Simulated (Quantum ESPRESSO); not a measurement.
# Electronic-structure run of SnSe (part 1 of 2)

- system: SnSe (P4/nmm, 4 atoms in the cell)
- method: Kohn-Sham DFT of a periodic cell, LDA, GBRV 1.5 LDA, no spin polarisation (Quantum ESPRESSO 7.5)

The structure derives from a Materials Project entry.

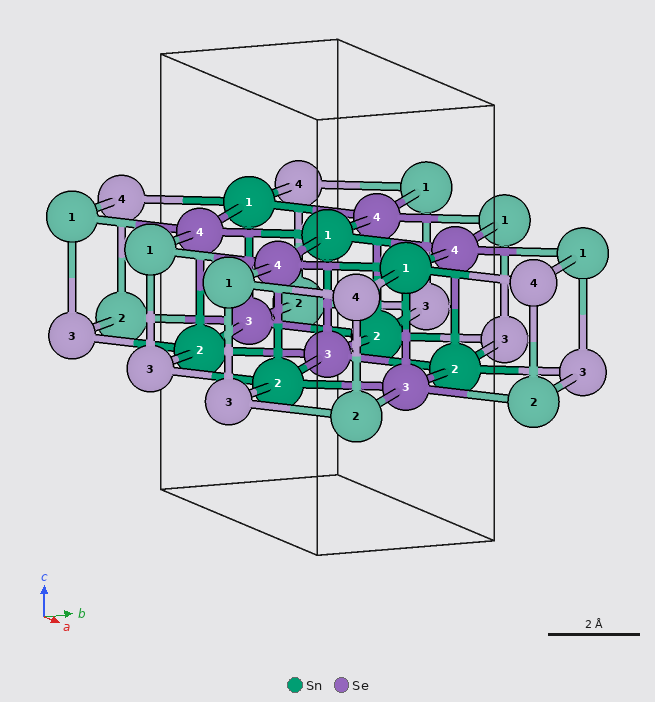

The structure (ball-and-stick view of the 2 × 1 repeat of the cell, with the vacuum cut short, seen slightly off an axis; neighbours outside the cell are drawn fainter; atoms are numbered from 1 in the order of the input). An atom can appear more than once, as a periodic image.

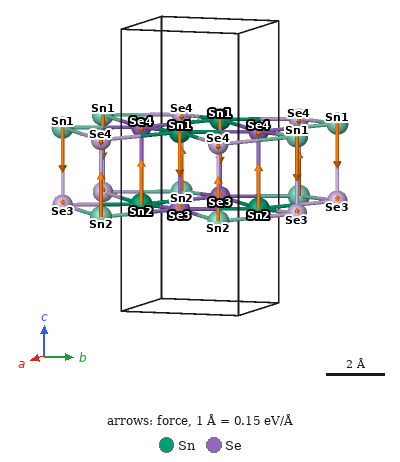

Forces on the atoms as orange arrows (ball-and-stick view of the cell of the calculation, with the vacuum cut short, seen slightly off an axis; neighbours outside the cell are drawn fainter; atoms are numbered from 1 in the order of the input). The largest act on Sn1, Sn2 (0.24 eV/Å). The geometry is not a stationary point of this energy.

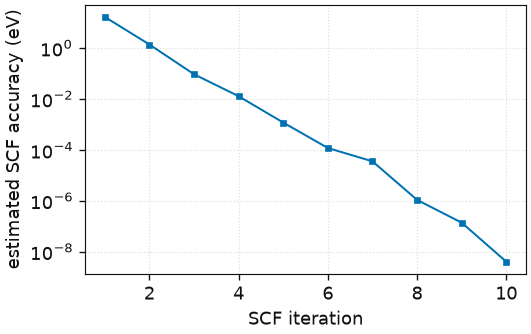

Convergence of the self-consistent field: estimated SCF accuracy against the iteration. The field takes 10 iterations in all.

The input and output of the run follow.

## Input
```
&CONTROL
  calculation = 'scf'
  prefix = 'pwscf'
  outdir = './tmp'
  pseudo_dir = './pseudo'
  tprnfor = .true.
  tstress = .true.
  disk_io = 'low'
/
&SYSTEM
  ibrav = 0
  celldm(1) = 8
  nat = 4
  ntyp = 2
  ecutwfc = 68
  ecutrho = 544
  nbnd = 28
  occupations = 'smearing'
  smearing = 'fd'
  degauss = 0.00367493
/
&ELECTRONS
  conv_thr = 8d-10
  electron_maxstep = 120
  mixing_beta = 0.5
/
ATOMIC_SPECIES
Sn   118.7100 sn_lda_v1.4.uspp.F.UPF
Se    78.9710 se_lda_v1.uspp.F.UPF
CELL_PARAMETERS alat
  1.0122618970560   0.0000000000000   0.0000000000000
  0.0000000000000   1.0122618970560   0.0000000000000
  0.0000000000000   0.0000000000000   2.5961747557225
ATOMIC_POSITIONS crystal
Sn     0.0000000000    0.5000000000    0.6277708900
Sn     0.5000000000    0.0000000000    0.3722291100
Se     0.0000000000    0.5000000000    0.3839605100
Se     0.5000000000    0.0000000000    0.6160394900
K_POINTS automatic
6 6 3 0 0 0
```

## File bands.in
```
&CONTROL
  calculation = 'bands'
  prefix = 'pwscf'
  outdir = './tmp'
  pseudo_dir = './pseudo'
  disk_io = 'low'
  verbosity = 'high'
/
&SYSTEM
  ibrav = 0
  celldm(1) = 8
  nat = 4
  ntyp = 2
  ecutwfc = 68
  ecutrho = 544
  nbnd = 28
  occupations = 'smearing'
  smearing = 'fd'
  degauss = 0.00367493
/
&ELECTRONS
  conv_thr = 1d-08
  electron_maxstep = 120
  mixing_beta = 0.5
  diago_full_acc = .true.
  startingwfc = 'random'
/
ATOMIC_SPECIES
Sn   118.7100 sn_lda_v1.4.uspp.F.UPF
Se    78.9710 se_lda_v1.uspp.F.UPF
CELL_PARAMETERS alat
  1.0122618970560   0.0000000000000   0.0000000000000
  0.0000000000000   1.0122618970560   0.0000000000000
  0.0000000000000   0.0000000000000   2.5961747557225
ATOMIC_POSITIONS crystal
Sn     0.0000000000    0.5000000000    0.6277708900
Sn     0.5000000000    0.0000000000    0.3722291100
Se     0.0000000000    0.5000000000    0.3839605100
Se     0.5000000000    0.0000000000    0.6160394900
K_POINTS crystal
60
 0.0000000000  0.0000000000  0.0000000000 1
 0.0000000000  0.0714285714  0.0000000000 1
 0.0000000000  0.1428571429  0.0000000000 1
 0.0000000000  0.2142857143  0.0000000000 1
 0.0000000000  0.2857142857  0.0000000000 1
 0.0000000000  0.3571428571  0.0000000000 1
 0.0000000000  0.4285714286  0.0000000000 1
 0.0000000000  0.5000000000  0.0000000000 1
 0.0714285714  0.5000000000  0.0000000000 1
 0.1428571429  0.5000000000  0.0000000000 1
 0.2142857143  0.5000000000  0.0000000000 1
 0.2857142857  0.5000000000  0.0000000000 1
 0.3571428571  0.5000000000  0.0000000000 1
 0.4285714286  0.5000000000  0.0000000000 1
 0.5000000000  0.5000000000  0.0000000000 1
 0.4500000000  0.4500000000  0.0000000000 1
 0.4000000000  0.4000000000  0.0000000000 1
 0.3500000000  0.3500000000  0.0000000000 1
 0.3000000000  0.3000000000  0.0000000000 1
 0.2500000000  0.2500000000  0.0000000000 1
 0.2000000000  0.2000000000  0.0000000000 1
 0.1500000000  0.1500000000  0.0000000000 1
 0.1000000000  0.1000000000  0.0000000000 1
 0.0500000000  0.0500000000  0.0000000000 1
 0.0000000000  0.0000000000  0.0000000000 1
 0.0000000000  0.0000000000  0.2500000000 1
 0.0000000000  0.0000000000  0.5000000000 1
 0.0000000000  0.0714285714  0.5000000000 1
 0.0000000000  0.1428571429  0.5000000000 1
 0.0000000000  0.2142857143  0.5000000000 1
 0.0000000000  0.2857142857  0.5000000000 1
 0.0000000000  0.3571428571  0.5000000000 1
 0.0000000000  0.4285714286  0.5000000000 1
 0.0000000000  0.5000000000  0.5000000000 1
 0.0714285714  0.5000000000  0.5000000000 1
 0.1428571429  0.5000000000  0.5000000000 1
 0.2142857143  0.5000000000  0.5000000000 1
 0.2857142857  0.5000000000  0.5000000000 1
 0.3571428571  0.5000000000  0.5000000000 1
 0.4285714286  0.5000000000  0.5000000000 1
 0.5000000000  0.5000000000  0.5000000000 1
 0.4583333333  0.4583333333  0.5000000000 1
 0.4166666667  0.4166666667  0.5000000000 1
 0.3750000000  0.3750000000  0.5000000000 1
 0.3333333333  0.3333333333  0.5000000000 1
 0.2916666667  0.2916666667  0.5000000000 1
 0.2500000000  0.2500000000  0.5000000000 1
 0.2083333333  0.2083333333  0.5000000000 1
 0.1666666667  0.1666666667  0.5000000000 1
 0.1250000000  0.1250000000  0.5000000000 1
 0.0833333333  0.0833333333  0.5000000000 1
 0.0416666667  0.0416666667  0.5000000000 1
 0.0000000000  0.0000000000  0.5000000000 1
 0.0000000000  0.5000000000  0.0000000000 1
 0.0000000000  0.5000000000  0.2500000000 1
 0.0000000000  0.5000000000  0.5000000000 1
 0.5000000000  0.5000000000  0.0000000000 1
 0.5000000000  0.5000000000  0.1666666667 1
 0.5000000000  0.5000000000  0.3333333333 1
 0.5000000000  0.5000000000  0.5000000000 1
```

Command:
```bash
OMP_NUM_THREADS=1 mpirun -n 2 pw.x -nk 2 -in pw.in > pw.out
OMP_NUM_THREADS=1 mpirun -n 2 pw.x -nk 2 -in bands.in > bands.out
```

## Output
```
This program is part of the open-source Quantum ESPRESSO suite
     for quantum simulation of materials; please cite
         "P. Giannozzi et al., J. Phys.:Condens. Matter 21 395502 (2009);
         "P. Giannozzi et al., J. Phys.:Condens. Matter 29 465901 (2017);
         "P. Giannozzi et al., J. Chem. Phys. 152 154105 (2020);
          URL
     in publications or presentations arising from this work. More details at

     Message from routine setup:
     using ibrav=0 with symmetry is DISCOURAGED, use correct ibrav instead

     K-points division:     npool     =       2
     Subspace diagonalization in iterative solution of the eigenvalue problem:
     a serial algorithm will be used

     G-vector sticks info
     --------------------
     sticks:   dense  smooth     PW     G-vecs:    dense   smooth      PW
     Sum        2837    1425    405               291583   103221   15647

     Using Slab Decomposition

     bravais-lattice index     =            0
     lattice parameter (alat)  =       8.0000  a.u.
     unit-cell volume          =    1362.0394 (a.u.)^3
     number of atoms/cell      =            4
     number of atomic types    =            2
     number of electrons       =        40.00
     number of Kohn-Sham states=           28
     kinetic-energy cutoff     =      68.0000  Ry
     charge density cutoff     =     544.0000  Ry
     scf convergence threshold =      8.0E-10
     mixing beta               =       0.5000
     number of iterations used =            8  plain     mixing
     Exchange-correlation= SLA  PZ   NOGX NOGC
                           (   1   1   0   0   0   0   0)

     celldm(1)=   8.000000  celldm(2)=   0.000000  celldm(3)=   0.000000
     celldm(4)=   0.000000  celldm(5)=   0.000000  celldm(6)=   0.000000

     crystal axes: (cart. coord. in units of alat)
               a(1) = (   1.012262   0.000000   0.000000 )
               a(2) = (   0.000000   1.012262   0.000000 )
               a(3) = (   0.000000   0.000000   2.596175 )

     reciprocal axes: (cart. coord. in units 2 pi/alat)
               b(1) = (  0.987887  0.000000  0.000000 )
               b(2) = (  0.000000  0.987887  0.000000 )
               b(3) = (  0.000000  0.000000  0.385182 )

     PseudoPot. # 1 for Sn read from file:
     sn_lda_v1.4.uspp.F.UPF
     Pseudo is Ultrasoft + core correction, Zval = 14.0
     Generated by new atomic code, or converted to UPF format
     Using radial grid of  891 points,  6 beta functions with:
                l(1) =   0
                l(2) =   0
                l(3) =   1
                l(4) =   1
                l(5) =   2
                l(6) =   2
     Q(r) pseudized with  8 coefficients,  rinner =    1.350   1.350   1.350
                                                       1.350   1.350

     PseudoPot. # 2 for Se read from file:
     se_lda_v1.uspp.F.UPF
     Pseudo is Ultrasoft + core correction, Zval =  6.0
     Generated by new atomic code, or converted to UPF format
     Using radial grid of  877 points,  6 beta functions with:
                l(1) =   0
                l(2) =   0
                l(3) =   1
                l(4) =   1
                l(5) =   2
                l(6) =   2
     Q(r) pseudized with  8 coefficients,  rinner =    1.300   1.300   1.300
                                                       1.300   1.300

     atomic species   valence    mass     pseudopotential
     Sn               14.00   118.71000     Sn( 1.00)
     Se                6.00    78.97100     Se( 1.00)

     16 Sym. Ops., with inversion, found ( 8 have fractional translation)

   Cartesian axes

     site n.     atom                  positions (alat units)
         1        Sn     tau(   1) = (   0.0000000   0.5061309   1.6298029  )
         2        Sn     tau(   2) = (   0.5061309   0.0000000   0.9663718  )
         3        Se     tau(   3) = (   0.0000000   0.5061309   0.9968286  )
         4        Se     tau(   4) = (   0.5061309   0.0000000   1.5993462  )

     number of k points=    20  Fermi-Dirac smearing, width (Ry)=  0.0037
                       cart. coord. in units 2pi/alat
        k(    1) = (   0.0000000   0.0000000   0.0000000), wk =   0.0185185
        k(    2) = (   0.0000000   0.0000000   0.1283940), wk =   0.0370370
        k(    3) = (   0.0000000   0.1646478   0.0000000), wk =   0.0740741
        k(    4) = (   0.0000000   0.1646478   0.1283940), wk =   0.1481481
        k(    5) = (   0.0000000   0.3292955   0.0000000), wk =   0.0740741
        k(    6) = (   0.0000000   0.3292955   0.1283940), wk =   0.1481481
        k(    7) = (   0.0000000  -0.4939433   0.0000000), wk =   0.0370370
        k(    8) = (   0.0000000  -0.4939433   0.1283940), wk =   0.0740741
        k(    9) = (   0.1646478   0.1646478   0.0000000), wk =   0.0740741
        k(   10) = (   0.1646478   0.1646478   0.1283940), wk =   0.1481481
        k(   11) = (   0.1646478   0.3292955   0.0000000), wk =   0.1481481
        k(   12) = (   0.1646478   0.3292955   0.1283940), wk =   0.2962963
        k(   13) = (   0.1646478  -0.4939433   0.0000000), wk =   0.0740741
        k(   14) = (   0.1646478  -0.4939433   0.1283940), wk =   0.1481481
        k(   15) = (   0.3292955   0.3292955   0.0000000), wk =   0.0740741
        k(   16) = (   0.3292955   0.3292955   0.1283940), wk =   0.1481481
        k(   17) = (   0.3292955  -0.4939433   0.0000000), wk =   0.0740741
        k(   18) = (   0.3292955  -0.4939433   0.1283940), wk =   0.1481481
        k(   19) = (  -0.4939433  -0.4939433   0.0000000), wk =   0.0185185
        k(   20) = (  -0.4939433  -0.4939433   0.1283940), wk =   0.0370370

     Dense  grid:   291583 G-vectors     FFT dimensions: (  64,  64, 160)

     Smooth grid:   103221 G-vectors     FFT dimensions: (  48,  48, 120)

     Initial potential from superposition of free atoms

     starting charge      37.9998, renormalised to      40.0000

     negative rho (up, down):  1.971E-04 0.000E+00
     Starting wfcs are   26 randomized atomic wfcs +    2 random wfcs

     Self-consistent Calculation

     iteration #  1     ecut=    68.00 Ry     beta= 0.50
     Davidson diagonalization with overlap
     ethr =  1.00E-02,  avg # of iterations =  8.0

     negative rho (up, down):  2.145E-07 0.000E+00

     total energy              =    -403.95055121 Ry
     estimated scf accuracy    <       1.27164279 Ry

     iteration #  2     ecut=    68.00 Ry     beta= 0.50
     Davidson diagonalization with overlap
     ethr =  3.18E-03,  avg # of iterations =  2.0

     total energy              =    -404.24693071 Ry
     estimated scf accuracy    <       0.10073697 Ry
```

Cost: the LDA band structure behind this (4 atoms in its input) took 6.9 min of wall time on 2 MPI ranks of Intel Xeon 6975P-C (Granite Rapids). The host was shared with other jobs, which can slow a run.
